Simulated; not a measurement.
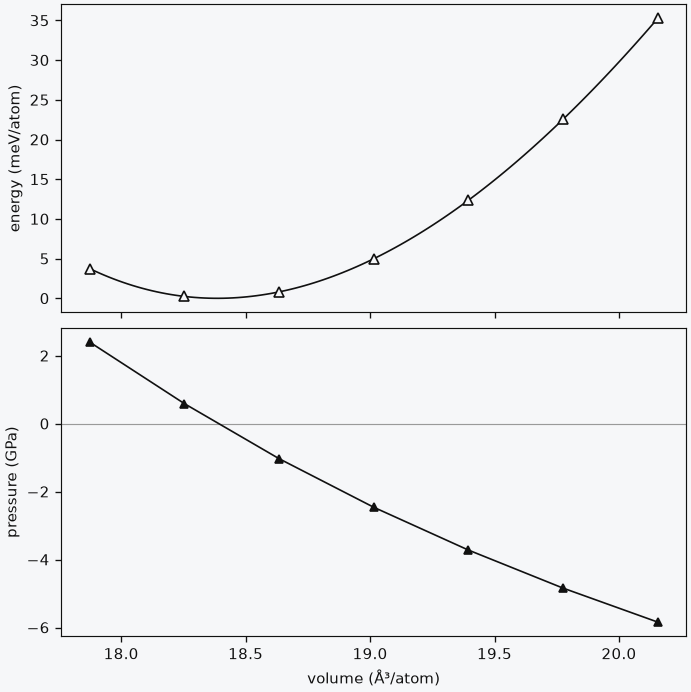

The picture above shows the energy and pressure against volume for Ge, space group Imma (No. 74).

Cell as given: a = 3.914 Å, b = 3.914 Å, c = 3.914 Å, α = 100.77°, β = 94.74°, γ = 136.93°; 2 atoms.

Computed with an electronic-structure code: all-electron LAPW DFT, no spin polarisation; energies at scaled volumes of the given cell, shape and fractions fixed, counted from the fit's minimum, third-order Birch-Murnaghan fit. Level: PBEsol.

k mesh 11×11×11; occupations Fermi–Dirac; smearing width 0.05 eV; potentials all electron LAPW, scalar relativistic; program settings basis error eV/atom 0.001.

Give the values behind the plot as a table.

| volume (Å³/atom) | energy (meV/atom) | pressure (GPa) |
| --- | --- | --- |
| 17.87 | 3.73 | 2.40 |
| 18.25 | 0.24 | 0.59 |
| 18.63 | 0.81 | −1.03 |
| 19.01 | 4.98 | −2.46 |
| 19.39 | 12.35 | −3.72 |
| 19.78 | 22.55 | −4.84 |
| 20.16 | 35.26 | −5.84 |

Caveats: the atomic fractions, and in a volume scan the shape, are frozen while scaling, which makes layered, chain and framework solids too stiff.

Run time: the PBEsol equation of state behind this (2 atoms in its input) took 2.5 min on one thread of Intel Xeon 6975P-C (Granite Rapids). The host was shared with other jobs. The program was a development build.
